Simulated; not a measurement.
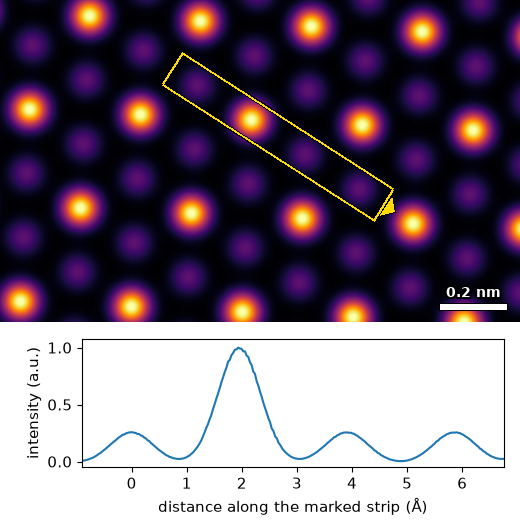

HAADF-like image of InCuO₂ (P6_3/mmc, No. 194) along [001]. The image is simulated as a sum over atoms of Z^1.6, blurred by a 0.91 Å probe (no channelling). Atomic positions: the geometry given to an electronic-structure calculation, possibly off equilibrium.

```yaml
crystal:
  lattice:
    - [3.38310, 0.00000, 0.00000]
    - [-1.69155, 2.92985, 0.00000]
    - [0.00000, 0.00000, 11.55050]
  atoms:
    - { symbol: In, position: [0.00000, 0.00000, 0.00000] }
    - { symbol: In, position: [0.00000, 0.00000, 0.50000] }
    - { symbol: Cu, position: [0.33333, 0.66667, 0.25000] }
    - { symbol: Cu, position: [0.66667, 0.33333, 0.75000] }
    - { symbol: O, position: [0.33333, 0.66667, 0.09190] }
    - { symbol: O, position: [0.66667, 0.33333, 0.59190] }
    - { symbol: O, position: [0.33333, 0.66667, 0.40810] }
    - { symbol: O, position: [0.66667, 0.33333, 0.90810] }
```

The curve is the intensity along the marked strip, in the direction of its arrowhead, with zero distance at the first column. Brightness is counted from the darkest point of the image.

Question: Assign the peaks of the line profile.

Answer:
```tsv
position (Å)	atoms per repeat along the beam	height (% of the highest)
0.0	1 Cu + 2 O	25
2.0	2 In	100
3.9	1 Cu + 2 O	25
5.9	1 Cu + 2 O	25
```

Run time: the calculation behind this (8 atoms in its input) needed 67 s (wall time) on 2 threads (processor not recorded). The program was a development build.
